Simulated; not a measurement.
# Single-point calculation of FeCo

System: FeCo (Pm-3m, 4 atoms in the cell).
Method: DFT r2SCAN, scalar-relativistic, plane waves, PAW, spin-polarised.

The structure derives from an entry of the Crystallography Open Database. It belongs to a series of runs on one base structure; here: antiferromagnetic, doubled cell, propagation vector (0, 1/2, 1/2). Figures and captions count atoms from 1; the log counts them from 0 in places.

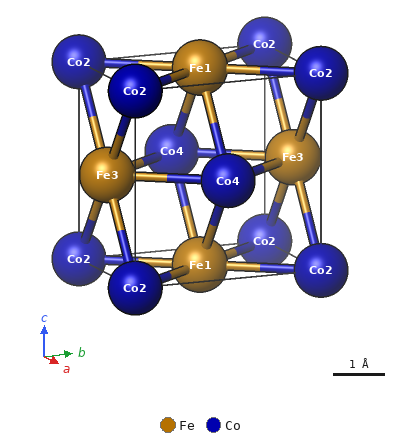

Figure 1. The structure (ball-and-stick view of the reduced cell, seen slightly off an axis; atoms are numbered from 1 in the order of the input). Near neighbours in the crystal (not all of them lie inside the picture): Fe has 8 Co at 2.46 Å; Co has 8 Fe at 2.46 Å.

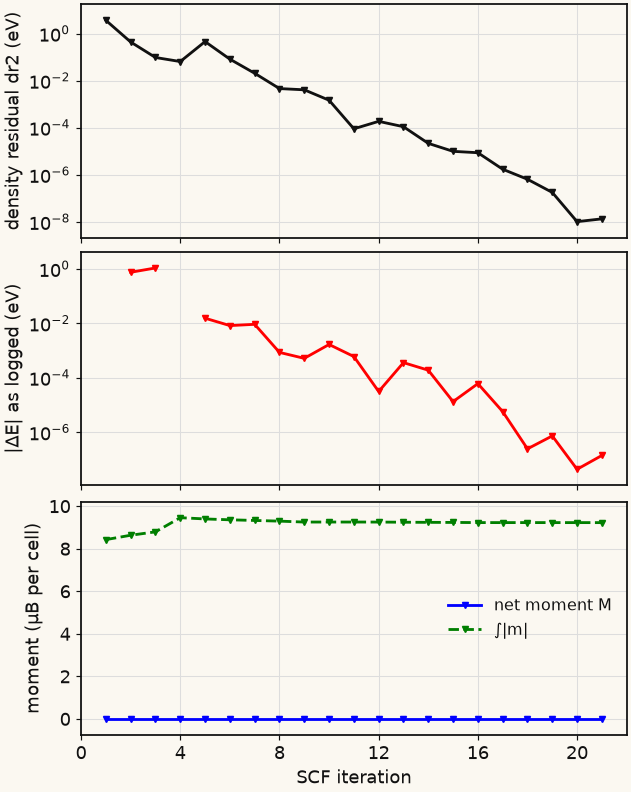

Figure 2. Convergence of the self-consistent field: density residual dr2, size of the energy change and magnetic moment against the SCF iteration. The residual falls unevenly and jumps up by a factor of two or more 2 times on the way down. The net moment stays at 0.0 μB per cell.

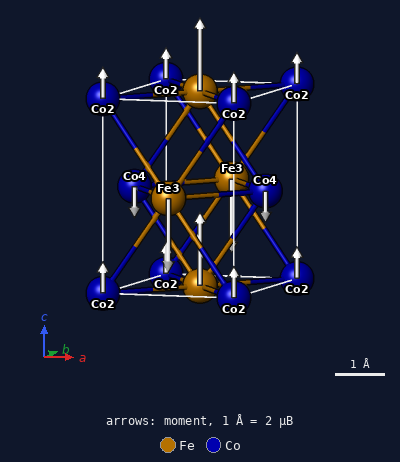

Figure 3. Magnetic moments of the sites as white arrows (ball-and-stick view of the reduced cell, seen slightly off an axis; atoms are numbered from 1 in the order of the input); small moments hardly show. The run is collinear, so the axis drawn is arbitrary. Site moments: Fe3 (−3.09 μB); Fe1 (3.09 μB); Co4 (−1.36 μB); Co2 (1.36 μB). They are counted near the atoms and needn't add up to the moment of the cell.

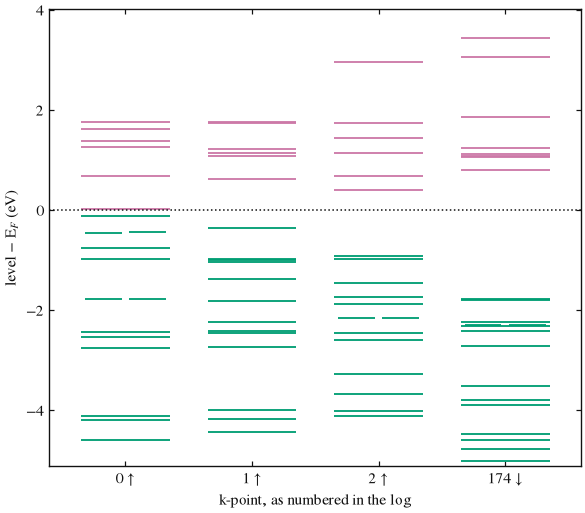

Figure 4. Kohn–Sham levels near the Fermi level (dotted) at the few k-points that the log prints; levels within 0.02 eV of each other stand side by side. The system is metallic on the full mesh.

These pictures come from the run below.

**Input file**
```yaml
crystal:
  lattice:
    - [2.8379341899, 0.0, 0.0]
    - [0.0, 2.8379341899, 2.8379341899]
    - [0.0, 0.0, 5.6758683798]
  atoms:
    - { symbol: Fe, position: [0.5, 0.5, 0.0], spin: 2.5 }
    - { symbol: Co, position: [0.0, 0.0, 0.0], spin: 1.5 }
    - { symbol: Fe, position: [0.5, 0.5, 0.5], spin: -2.5 }
    - { symbol: Co, position: [0.0, 0.0, 0.5], spin: -1.5 }
basis:
  ecutwfc: 500
  ecutrho_ratio: 4
kpoints:
  mp_grid: { grid: [12, 12, 6] }
hamiltonian:
  xc: r2scan
scf:
  occupations: { method: gaussian, width: 0.05 }
output:
  forces: true
  stress: true
  eigenvalues: true
  populations: true
magnetization:
  spin_polarized: true
```

Launched with:
```bash
dft run input.yaml --threads 4 --pin off --max-ram 7168MiB --backend cpu --events-out ev --progress --plain --runs-dir out
```

**What the program printed**
```
Engine: dft, aarch64-unknown-linux-gnu
Pseudopotentials: kind: paw
Pseudopotential: Fe, paw, valence charge 16, recommended cutoff 500 eV (meta_gga), Fe.paw
Pseudopotential: Co, paw, valence charge 17, recommended cutoff 500 eV (meta_gga), Co.paw
Functional definition: r2SCAN
  parameter k0 = 0.174
  parameter k1 = 0.065
  parameter a1 = 4.9479
  exchange = r2scan_x(k0 = k0, k1 = k1, a1 = a1)
  correlation = r2scan_c
Crystal: 4 atoms, lattice volume = 45.713 Å³
Basis set: ecut = 500 eV, 1163 PW (Γ), exchange–correlation on 96×120×180 points (64 copies of the dense FFT grid, shifted against one another)
Bands: 45, of which v1, the nominal top of the filled ones, is band 33 counted from 1 (32 counted from 0)
Symmetry: 8 space group operations
Space group: Pmmm (ITA 47), of the structure as read, at distance tolerance 3.6e-5 Å
Magnetic group: BNS 47.255 (UNI 353), of the structure as read, at distance tolerance 3.6e-5 Å
k-points: 175 of 864
Non-local potential: Fe, projectors of the file, l = 0: 3, l = 1: 2, l = 2: 3, l = 3: 1
Non-local potential: Co, projectors of the file, l = 0: 3, l = 1: 2, l = 2: 3, l = 3: 1
PAW form: soft (Blöchl's): semilocal exchange-correlation on the pseudo side does not see the compensation charge
PAW frozen core: Fe, regenerated for the run's functional (the file was generated under x = pbe(κ = 0.804, μ = 0.2195149727645171), c = pbe(β = 0.06672455060314922))
PAW frozen core: Co, regenerated for the run's functional (the file was generated under x = pbe(κ = 0.804, μ = 0.2195149727645171), c = pbe(β = 0.06672455060314922))
PAW one-centre angular grid: Fe, 590 points (default); XC on 160 Gauss nodes
PAW one-centre angular grid: Co, 590 points (default); XC on 160 Gauss nodes
Initial density: superposition of atomic densities (chi_scale 0.1, normalization cell)
Starting moments: Σ|m| = 8 μB on 4 of 4 sites
Starting magnetic order: antiferromagnet; a translation exchanges its spin sublattices: spin-degenerate at every k-point
Initial wavefunctions: pseudopotential atomic-orbital guess
Functional: x = r2scan, c = r2scan; τ floored in thin density (d = 2e-4 eV/Å³)
the translation (0, 0, 0.5) carries every atom to within crystal.symmetry.tolerance of an atom of its element with the starting moment reversed, but both spin channels are solved: the dense FFT box has an odd point count along it
SCF iter   1: F=—  HF=-19231.984205 eV  |F-HF|=—  |Δ(HF+E_count)|=         —  Δρ=6.99e-2 (↑6.99e-2 ↓6.99e-2)  dr2=3.64e0  dr2_τ=3.04e-2  dr2_m=7.42e-1  M=-0.000 μB ∫|m|=8.432 μB  β_m=0.30  ethr=3.10e-3  ⟨swp⟩=5.3  Hψ=54148  notcnv=0  defer=24
Mixer restart at iter 1: flushing history
preconditioner: auto → Kerker (q_TF=auto, 2.901 Å⁻¹)  [metal: Δε(μ)=0.004 eV  Ē_g=8.191 eV  σ=0.050 eV  W_gap=0.04  n_scr=18 (ndim 8)  ℏωp=32.0 eV  f_vac=0.000  D(μ)=6.54/eV (n_scr^D=104)]
spin=Collinear: Kerker preconditioning applied to the charge; magnetization (m = ρ↑ − ρ↓) channel mixes plain (no charge-response kernel on spin).
SCF iter   2: F=—  HF=-19231.234153 eV  |F-HF|=—  |Δ(HF+E_count)|=   7.50e-1  Δρ=4.38e-2 (↑4.38e-2 ↓4.38e-2)  dr2=4.37e-1  dr2_τ=4.60e-2  dr2_m=6.67e-1  M=-0.000 μB ∫|m|=8.638 μB  β_m=0.30  ethr=3.10e-3  ⟨swp⟩=3.1  Hψ=26257  notcnv=0  defer=1784  κ⁻¹=1.0e0(r=1)
SCF iter   3: F=—  HF=-19232.317832 eV  |F-HF|=—  |Δ(HF+E_count)|=    1.08e0  Δρ=3.36e-2 (↑3.36e-2 ↓3.35e-2)  dr2=9.60e-2  dr2_τ=1.14e-2  dr2_m=4.25e-1  M=-0.000 μB ∫|m|=8.797 μB  β_m=0.30  ethr=6.62e-4  ⟨swp⟩=2.3  Hψ=20557  notcnv=0  defer=1788  κ⁻¹=4.1e-2(r=2)
SCF iter   4: F=—  HF=-19233.749421 eV  |F-HF|=—  |Δ(HF+E_count)|=         —  Δρ=4.14e-2 (↑4.14e-2 ↓4.14e-2)  dr2=6.46e-2  dr2_τ=1.08e-2  dr2_m=6.44e-1  M=-0.000 μB ∫|m|=9.463 μB  β_m=1.00  ethr=1.45e-4  ⟨swp⟩=3.1  Hψ=32839  notcnv=0  defer=1796
Mixer restart at iter 4: flushing history
SCF iter   5: F=—  HF=-19233.764867 eV  |F-HF|=—  |Δ(HF+E_count)|=   1.54e-2  Δρ=2.14e-2 (↑2.14e-2 ↓2.14e-2)  dr2=4.55e-1  dr2_τ=1.17e-3  dr2_m=4.03e-2  M=-0.000 μB ∫|m|=9.404 μB  β_m=0.30  ethr=7.58e-5  ⟨swp⟩=3.1  Hψ=33625  notcnv=0  defer=1792
SCF iter   6: F=—  HF=-19233.756610 eV  |F-HF|=—  |Δ(HF+E_count)|=   8.26e-3  Δρ=1.08e-2 (↑1.08e-2 ↓1.08e-2)  dr2=8.17e-2  dr2_τ=3.69e-3  dr2_m=2.91e-2  M=-0.000 μB ∫|m|=9.364 μB  β_m=0.30  ethr=7.58e-5  ⟨swp⟩=3.0  Hψ=32774  notcnv=0  defer=1820  κ⁻¹=1.0e0(r=1)
SCF iter   7: F=—  HF=-19233.765798 eV  |F-HF|=—  |Δ(HF+E_count)|=   9.19e-3  Δρ=7.45e-3 (↑7.45e-3 ↓7.45e-3)  dr2=2.05e-2  dr2_τ=7.12e-4  dr2_m=1.88e-2  M=-0.000 μB ∫|m|=9.333 μB  β_m=0.30  ethr=7.58e-5  ⟨swp⟩=2.0  Hψ=22577  notcnv=0  defer=1820  κ⁻¹=3.1e-2(r=2)
SCF iter   8: F=—  HF=-19233.764945 eV  |F-HF|=—  |Δ(HF+E_count)|=   8.54e-4  Δρ=4.73e-3 (↑4.73e-3 ↓4.73e-3)  dr2=4.59e-3  dr2_τ=3.72e-4  dr2_m=7.48e-3  M=-0.000 μB ∫|m|=9.301 μB  β_m=0.30  ethr=3.11e-5  ⟨swp⟩=2.1  Hψ=22355  notcnv=0  defer=1820  κ⁻¹=9.8e-3(r=3)
SCF iter   9: F=—  HF=-19233.765462 eV  |F-HF|=—  |Δ(HF+E_count)|=   5.17e-4  Δρ=2.20e-3 (↑2.20e-3 ↓2.20e-3)  dr2=4.07e-3  dr2_τ=3.09e-5  dr2_m=2.83e-4  M=-0.000 μB ∫|m|=9.258 μB  β_m=0.30  ethr=6.96e-6  ⟨swp⟩=2.1  Hψ=30188  notcnv=0  defer=1820  κ⁻¹=8.3e-4(r=4)
SCF iter  10: F=—  HF=-19233.767133 eV  |F-HF|=—  |Δ(HF+E_count)|=   1.67e-3  Δρ=1.24e-3 (↑1.24e-3 ↓1.24e-3)  dr2=1.47e-3  dr2_τ=9.47e-6  dr2_m=1.17e-4  M=-0.000 μB ∫|m|=9.259 μB  β_m=0.30  ethr=6.17e-6  ⟨swp⟩=2.1  Hψ=18997  notcnv=0  defer=1820  κ⁻¹=5.7e-5(r=5)
SCF iter  11: F=—  HF=-19233.766531 eV  |F-HF|=—  |Δ(HF+E_count)|=   6.02e-4  Δρ=5.39e-4 (↑5.38e-4 ↓5.39e-4)  dr2=8.97e-5  dr2_τ=6.15e-6  dr2_m=4.89e-5  M=-0.000 μB ∫|m|=9.259 μB  β_m=0.30  ethr=2.23e-6  ⟨swp⟩=2.0  Hψ=27284  notcnv=0  defer=1820  κ⁻¹=9.1e-6(r=6)
SCF iter  12: F=—  HF=-19233.766563 eV  |F-HF|=—  |Δ(HF+E_count)|=   3.13e-5  Δρ=6.39e-4 (↑6.39e-4 ↓6.39e-4)  dr2=1.86e-4  dr2_τ=5.18e-6  dr2_m=5.71e-5  M=-0.000 μB ∫|m|=9.257 μB  β_m=0.30  ethr=1.36e-7  ⟨swp⟩=1.0  Hψ=16136  notcnv=0  defer=1820  κ⁻¹=4.9e-6(r=7)
SCF iter  13: F=—  HF=-19233.766922 eV  |F-HF|=—  |Δ(HF+E_count)|=   3.60e-4  Δρ=4.77e-4 (↑4.77e-4 ↓4.77e-4)  dr2=1.10e-4  dr2_τ=3.04e-6  dr2_m=2.70e-5  M=-0.000 μB ∫|m|=9.250 μB  β_m=0.30  ethr=1.36e-7  ⟨swp⟩=2.0  Hψ=27294  notcnv=0  defer=1820  κ⁻¹=9.0e-7(r=8)
SCF iter  14: F=—  HF=-19233.767112 eV  |F-HF|=—  |Δ(HF+E_count)|=   1.90e-4  Δρ=2.87e-4 (↑2.87e-4 ↓2.87e-4)  dr2=2.16e-5  dr2_τ=9.45e-7  dr2_m=2.56e-5  M=-0.000 μB ∫|m|=9.244 μB  β_m=0.30  ethr=1.36e-7  ⟨swp⟩=2.0  Hψ=27356  notcnv=0  defer=1820  κ⁻¹=4.1e-6(r=8)
SCF iter  15: F=—  HF=-19233.767125 eV  |F-HF|=—  |Δ(HF+E_count)|=   1.33e-5  Δρ=1.66e-4 (↑1.66e-4 ↓1.66e-4)  dr2=9.90e-6  dr2_τ=2.78e-7  dr2_m=4.94e-6  M=-0.000 μB ∫|m|=9.240 μB  β_m=0.30  ethr=3.27e-8  ⟨swp⟩=2.0  Hψ=27058  notcnv=0  defer=1816  κ⁻¹=7.8e-6(r=8)
SCF iter  16: F=—  HF=-19233.767186 eV  |F-HF|=—  |Δ(HF+E_count)|=   6.08e-5  Δρ=9.54e-5 (↑9.54e-5 ↓9.54e-5)  dr2=8.65e-6  dr2_τ=9.60e-8  dr2_m=4.96e-7  M=-0.000 μB ∫|m|=9.233 μB  β_m=0.30  ethr=1.50e-8  ⟨swp⟩=2.0  Hψ=27462  notcnv=0  defer=1816  κ⁻¹=1.3e-5(r=8)
SCF iter  17: F=—  HF=-19233.767192 eV  |F-HF|=—  |Δ(HF+E_count)|=   5.72e-6  Δρ=4.65e-5 (↑4.65e-5 ↓4.64e-5)  dr2=1.72e-6  dr2_τ=2.55e-8  dr2_m=3.00e-7  M=-0.000 μB ∫|m|=9.232 μB  β_m=0.30  ethr=1.31e-8  ⟨swp⟩=2.0  Hψ=21444  notcnv=0  defer=1816  κ⁻¹=4.5e-6(r=8)
SCF iter  18: F=—  HF=-19233.767192 eV  |F-HF|=—  |Δ(HF+E_count)|=   2.45e-7  Δρ=3.76e-5 (↑3.76e-5 ↓3.76e-5)  dr2=6.45e-7  dr2_τ=9.39e-9  dr2_m=4.43e-7  M=-0.000 μB ∫|m|=9.233 μB  β_m=0.30  ethr=2.61e-9  ⟨swp⟩=2.0  Hψ=21712  notcnv=0  defer=1816  κ⁻¹=3.2e-6(r=8)
SCF iter  19: F=—  HF=-19233.767192 eV  |F-HF|=—  |Δ(HF+E_count)|=   7.31e-7  Δρ=1.57e-5 (↑1.57e-5 ↓1.57e-5)  dr2=1.78e-7  dr2_τ=1.48e-9  dr2_m=1.76e-8  M=-0.000 μB ∫|m|=9.232 μB  β_m=0.34  ethr=9.77e-10  ⟨swp⟩=2.0  Hψ=27358  notcnv=0  defer=1816  κ⁻¹=1.3e-4(r=8)
SCF iter  20: F=—  HF=-19233.767192 eV  |F-HF|=—  |Δ(HF+E_count)|=   4.35e-8  Δρ=5.59e-6 (↑5.58e-6 ↓5.59e-6)  dr2=1.02e-8  dr2_τ=4.36e-10  dr2_m=5.23e-9  M=-0.000 μB ∫|m|=9.232 μB  β_m=0.94  ethr=2.70e-10  ⟨swp⟩=2.2  Hψ=25176  notcnv=0  defer=1816  κ⁻¹=9.0e-6(r=8)
SCF iter  21: F=-19233.767192 eV  HF=-19233.767192 eV  |F-HF|=6.66e-9  |Δ(HF+E_count)|=   1.40e-7  Δρ=3.38e-6 (↑3.32e-6 ↓3.38e-6)  dr2=1.34e-8  dr2_τ=9.62e-11  dr2_m=1.44e-9  M=-0.000 μB ∫|m|=9.231 μB  ethr=1.54e-11  ⟨swp⟩=7.9  Hψ=80498  notcnv=0
SCF 1 converged in 21 iterations: F = -19233.767192 eV  dr2 = 1.34e-8
  greatest PAW one-centre occupation: 1.005 electrons in one spin orbital (limit 2), on the Fe atom at site 0 (counted from 0), in its partial waves of l = 1
WARN: an SCF from ferromagnetic starting moments (-3.11, -1.50, -3.11, -1.50 Bohr magnetons, atom by atom) was not made, by what the run has read of turns of its moments that order reads lower: the deck asks for what bars it, or types moments that do (magnetization.spin_polarized, in the input reference, names some of the keys), or the run goes by scf.lower_state_search: light, the default, which as a rule tries one only behind a close that has lost an order of both signs, or on which an open d or half-filled 4f shell of a PAW file has lost a moment that was set nearer to Hund's than to what is left; or, under a Hubbard U, one that names an f shell that the input leaves bare beside given moments, or a larger moment for a shell of low spin that is given one. standard, with a start from the atoms, tries one behind each close (in a relaxation, ahead of its steps or at their end). To set out from that order, type those moments (crystal.atoms[].spin; where shells were raised to Hund's moment, beside crystal.symmetry.detect: false) under scf.lower_state_search: light. The bands of the close that named these starting moments, or of the one ahead of a search that led to it (under cold or Methfessel-Paxton smearing those of the Gaussian ahead of it) read a cost of -2252.13 meV for the turn to them, carried on from a small turn (-2252.13 by the pairs of d shells alone)
this state was not tested for a lower state beside it, because the mixer in use, unlike msr1, does not test its closes by its own steps (another_mixer; see scf.mixing.algorithm and scf.lower_state_search)
SCF converged after 21 iterations
Magnetization: -0.0000 μB (33.0000 up, 33.0000 down)
Absolute magnetization: 9.2316 μB (∫|ρ↑−ρ↓|, with the PAW one-centre terms)
Spin contamination: 4.5819 ħ² per cell (⟨S²⟩ above its minimum at these occupations)
Per-site moments (μB) at R_I (Å): [(3.0886978081164775, 1.0138107798727471), (1.355161904037784, 1.0138107798727471), (-3.0886981955671513, 1.0138107798727471), (-1.3551646595281899, 1.0138107798727471)]
Free energy (F): -19233.767192 eV
Harris-Foulkes:  -19233.767192 eV  (|F-HF|=6.66e-9)
Internal energy: -19233.763452 eV  (E = F + TS)
E sigma→0 (E₀):  -19233.765322 eV
Entropy (-TS):   -0.003740 eV (-0.935 meV/atom)
Fermi energy:    18.444892 eV
--- Per-component energies (eV) ---
  E_band       = -1044.179606
  E_kinetic    = 1601.136418
  E_local      = -9970.793848  (includes V_loc(G=0)·N_el)
  E_nonlocal   = 1362.133253
  E_hartree    = 4181.499934
  E_xc         = -540.332632
  E_vxc        = -793.836650  (∫ρ·V_xc dr)
  E_paw        = -5806.648194  (= ΣΔE_a)
  E_vpaw       = -1659.248112  (= ΣTr[D̂ρ^β])
  E_aug_tail   = 0.000617  (compensation charges beyond the density's cutoff)
  E_vtau       = 53.431188  (kinetic-family band-sum trace: ∫τ·v_τ [+ j·A + Jᵃ·Aᵃ] dr)
  E_ewald      = -10059.589637
  E_core_change = -1.169362  (= ΣΔE_core)
  E_smearing   = -0.003740  (= −TS)
  E_closure    = 0.000000  (closes the sum)
  Σ components = -19233.767192   (vs F -19233.767192, Δ=0.00e0)
--- Forces (eV/Å), atoms counted from 1 ---
  atom   1  Fe    -0.00000000     0.00000000     0.00000000
  atom   2  Co    -0.00000000     0.00000000     0.00000000
  atom   3  Fe    -0.00000000     0.00000000     0.00000000
  atom   4  Co     0.00000000     0.00000000     0.00000000
  max |Σ_I F_I| component: 5.05e-29 eV/Å
--- Stress (GPa, compression-positive) ---
        3.689449      -0.000000      -0.000000
       -0.000000      -0.914611      -7.980251
       -0.000000      -7.980251      -0.914611
  P = ⅓ Tr σ = 0.6201 GPa (6.201 kbar)
--- Band table (eV; the first three rows and the last of 350) ---
  k-point 0 ↑: bands = ["-81.3156", "-79.1732", "-74.8580", "-70.2229", "-43.2540", "-43.0890", "-43.0460", "-41.1912", "-40.9637", "-40.9465", "-39.6784", "-39.4390", "-39.4215", "-34.9844", "-34.9406", "-34.8540", "8.7395", "12.6111", "12.7613", "13.0976", "13.8554", "14.2395", "14.3247", "15.6888", "15.9032", "15.9968", "16.6554", "16.6650", "17.4726", "17.6833", "17.9845", "17.9979", "18.3189", "18.4575", "19.1134", "19.7010", "19.8258", "20.0591", "20.1994", "25.5937", "25.6552", "27.8773", "27.8931", "27.9271", "33.9894"]
  k-point 1 ↑: bands = ["-81.3156", "-79.1731", "-74.8581", "-70.2229", "-43.2539", "-43.0885", "-43.0459", "-41.1878", "-40.9631", "-40.9464", "-39.6825", "-39.4390", "-39.4222", "-34.9857", "-34.9407", "-34.8542", "9.0372", "12.6618", "12.7762", "13.1510", "14.0152", "14.2669", "14.4523", "15.7025", "15.9913", "16.0156", "16.1947", "16.6299", "17.0659", "17.4051", "17.4446", "17.4726", "18.0734", "19.0603", "19.5275", "19.5902", "19.6595", "20.1760", "20.1960", "25.5827", "27.0175", "27.0455", "27.4671", "28.4598", "34.3852"]
  k-point 2 ↑: bands = ["-81.3156", "-79.1731", "-74.8582", "-70.2229", "-43.2538", "-43.0874", "-43.0457", "-41.1809", "-40.9618", "-40.9463", "-39.6907", "-39.4391", "-39.4237", "-34.9884", "-34.9409", "-34.8546", "9.8927", "12.3056", "12.9144", "13.2743", "14.3243", "14.4173", "14.7618", "15.1590", "15.8429", "15.9786", "16.2784", "16.2838", "16.5567", "16.7071", "16.9910", "17.4730", "17.5313", "18.8356", "19.1130", "19.5738", "19.8819", "20.1893", "21.4008", "25.2569", "25.4735", "26.8748", "29.9355", "30.2035", "34.3404"]
  k-point 174 ↓: bands = ["-81.3126", "-79.1696", "-74.8534", "-70.2169", "-43.2490", "-43.0890", "-43.0827", "-41.1727", "-41.0107", "-40.9410", "-39.6890", "-39.4815", "-39.4361", "-34.9812", "-34.9360", "-34.9305", "13.0144", "13.4226", "13.6705", "13.8475", "13.9645", "14.5543", "14.6413", "14.9178", "15.7190", "16.0269", "16.1164", "16.1388", "16.1415", "16.2011", "16.6417", "16.6653", "19.2335", "19.4927", "19.5247", "19.5675", "19.6813", "20.3104", "21.5045", "21.8814", "28.6971", "29.1867", "29.3074", "29.4940", "29.6595"]
--- Löwdin populations: 4 sites ---
  site symbol       q [e]    m [muB]
     0     Fe     15.6155     3.0856
     1     Co     16.8394     1.3317
     2     Fe     15.6155    -3.0856
     3     Co     16.8394    -1.3317
  spilling = 0.016519 (of n_electrons = 66.000000)
```

**File populations.tsv**
```
# site	symbol	l	j	q_up	q_dn
# orbitals = lowdin
# n_electrons = 66.000000
# spilling = 0.016519
0	Fe	0_3S	-	0.993364	0.994078
0	Fe	0_4S	-	0.505924	0.504270
0	Fe	1_3P	-	2.998700	2.998470
0	Fe	2_3D	-	4.852543	1.768138
1	Co	0_3S	-	0.993587	0.993837
1	Co	0_4S	-	0.495134	0.485529
1	Co	1_3P	-	2.998663	2.998520
1	Co	2_3D	-	4.598174	3.275941
2	Fe	0_3S	-	0.994078	0.993364
2	Fe	0_4S	-	0.504270	0.505924
2	Fe	1_3P	-	2.998470	2.998700
2	Fe	2_3D	-	1.768138	4.852543
3	Co	0_3S	-	0.993837	0.993587
3	Co	0_4S	-	0.485529	0.495134
3	Co	1_3P	-	2.998520	2.998663
3	Co	2_3D	-	3.275939	4.598175
```

**Results in brief**

| quantity | value |
| --- | --- |
| outcome | converged |
| space group (tolerance 0.01 Å) | Pm-3m (221) |
| electrons treated | 66 |
| free energy | −19233.7672 eV |
| Fermi energy | 18.445 eV |
| gap on the k-point mesh | none (metallic) |
| net moment of the cell | 0.00 μB |
| integrated absolute moment | 9.23 μB |
| pressure | 0.62 GPa |
| largest force (length of the vector) | under 0.001 eV/Å |
| hardware | 4 threads of Arm Neoverse V2, 24 GiB of memory available, shared host |
| wall time | 59 s (CPU time 3.8 min) |
| peak memory | 1.1 GiB |

**Remarks**

The electronic state found may not be the lowest one. The program warns: another magnetic order may lie lower; no lower state was ruled out.
